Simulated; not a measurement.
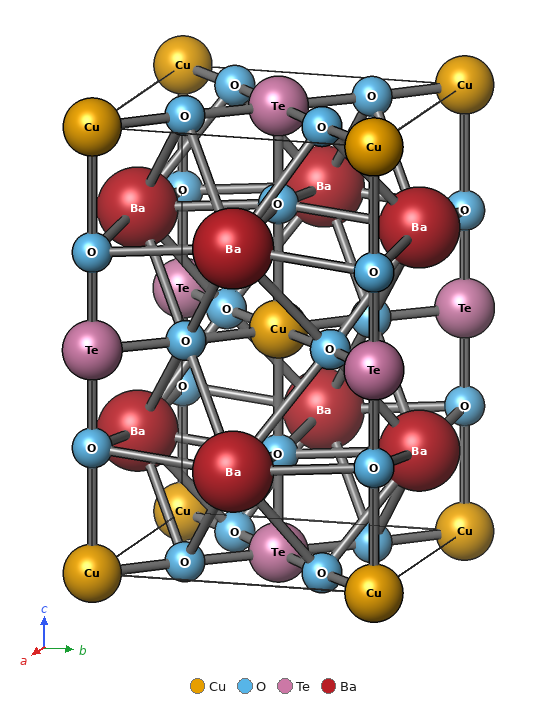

The image is a ball-and-stick drawing of a crystal, viewed slightly off an axis. The lines enclose the conventional unit cell; boundary atoms appear with their images.

- The formula is Ba2CuTeO6.
- Space group I4/m (No. 87), lattice body-centred tetragonal.
- Cell content 4 Ba, 2 Cu, 2 Te, 12 O; Z = 2.
- Numbers of contacts at bonding distance: Ba 12, Cu 6, Te 6 and O 6.

The geometry is that of a structure as deposited in the Crystallography Open Database, scaled to 100.2 % of the listed volume, without relaxation. The program was used for an electronic-structure calculation on it.

The run behind this (10 atoms in its input) took 36 s of wall time on one thread (processor not recorded). The program was a development build.
